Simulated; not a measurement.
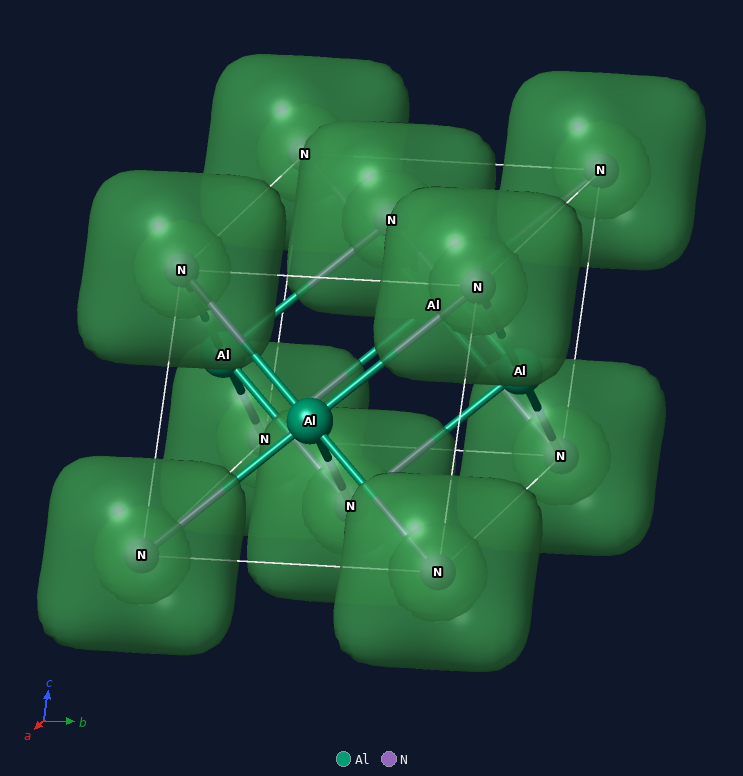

Figure 1: AlN. Isosurface of the electron localisation function at 0.7 (green), seen slightly off an axis. Core shells and regions of very low density are left out. Sticks mark near contacts.

Space group C2/m; a structure from a database of computed crystals, not necessarily the ambient phase; changed on purpose from its base cell (engineering shear strain xz -0.0350, engineering shear strain yz -0.0350); PAW files of the earlier set (soft_1).

The calculation used DFT PBE, scalar-relativistic, plane waves, PAW.

Q: Where are the electrons localised?

A: The surface consists of two regions on N in which the atom's valence shell and bonds are merged, counted in one cell of 4 atoms. Regions shared between cells count once. Along the contacts the grid gives the following. Al–N (2.04 Å): the ELF peaks at about 0.85 in the valence shell of N, 0.8 Å from its nucleus, and is about 0.80 at the midpoint.

Time and hardware: the PBE single point behind this (2 atoms in its input) took 8.1 s on one thread of Arm Neoverse N1, with a peak memory of 0.32 GiB. The host was shared with other jobs. The program was a development build.
